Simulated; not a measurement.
```
CELL_PARAMETERS angstrom
4.99152 0.00000 0.00000
0.00000 5.55930 0.00000
0.00000 0.00000 11.08146
ATOMIC_POSITIONS crystal
Se 0.34856 0.89719 0.12282
Se 0.84856 0.60281 0.87718
Se 0.65144 0.39719 0.37718
Se 0.15144 0.10281 0.62282
F 0.17092 0.64092 0.05312
F 0.67092 0.85908 0.94688
F 0.82908 0.14092 0.44688
F 0.32908 0.35908 0.55312
F 0.29382 0.92645 0.51395
F 0.79382 0.57355 0.48605
F 0.70618 0.42645 0.98605
F 0.20618 0.07355 0.01395
F 0.41857 0.08058 0.71891
F 0.91857 0.41942 0.28109
F 0.58143 0.58058 0.78109
F 0.08143 0.91942 0.21891
F 0.02528 0.82210 0.69046
F 0.52528 0.67790 0.30954
F 0.97472 0.32210 0.80954
F 0.47472 0.17790 0.19046
```

Space group P2₁2₁2₁; a cell that goes back to a database of computed crystals (as listed there, or changed since), not necessarily the ambient phase; not relaxed (largest force 0.5 eV/Å); computed pressure about 4 GPa in this cell.

All numbers below come from DFT, PBE, plane-wave PAW, default files, scalar-relativistic.

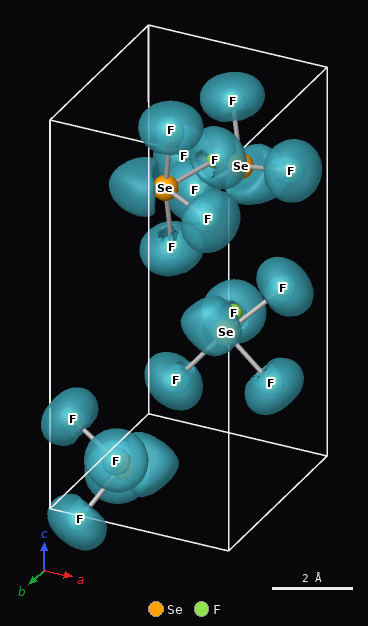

SeF$_{4}$. Isosurface of the electron localisation function at 0.75 (cyan), seen at an oblique angle. Only the valence region is drawn (cores and ρ < 0.01 e/Å³ removed). Sticks mark near contacts.

Core electrons are frozen (PAW), and the valence fields are smoothed inside the atomic spheres.

### What do the ELF domains correspond to?

The ELF exceeds this value in four lobes on Se, pointing away from the bonds (lone pairs) and 16 regions wrapped around F (the valence shell of each), counted in one cell of 20 atoms. Any copies at cell faces, edges or corners count once. Along the contacts the grid gives the following. Se–F (1.71 Å): the ELF peaks at about 0.75 between the atoms. Se–F (1.84 Å): the ELF peaks at about 0.75 in the valence shell of F, 0.6 Å from its nucleus, and drops to about 0.45 between the two atoms.

### Metal or insulator at this level of theory?

It is gapped, with a Kohn–Sham gap of 4.4 eV at the computed k-points (the band edges may lie off the mesh, which would make the gap smaller).

Run time: the run behind this (20 atoms in its input) took 3 min on one thread of Arm Neoverse N1. Launch command: `dft run input.yaml --threads 1 --pin off --max-ram 2560MiB --backend cpu --events-out ev --progress --plain --runs-dir out`. The host was shared with other jobs. The program was a development build.
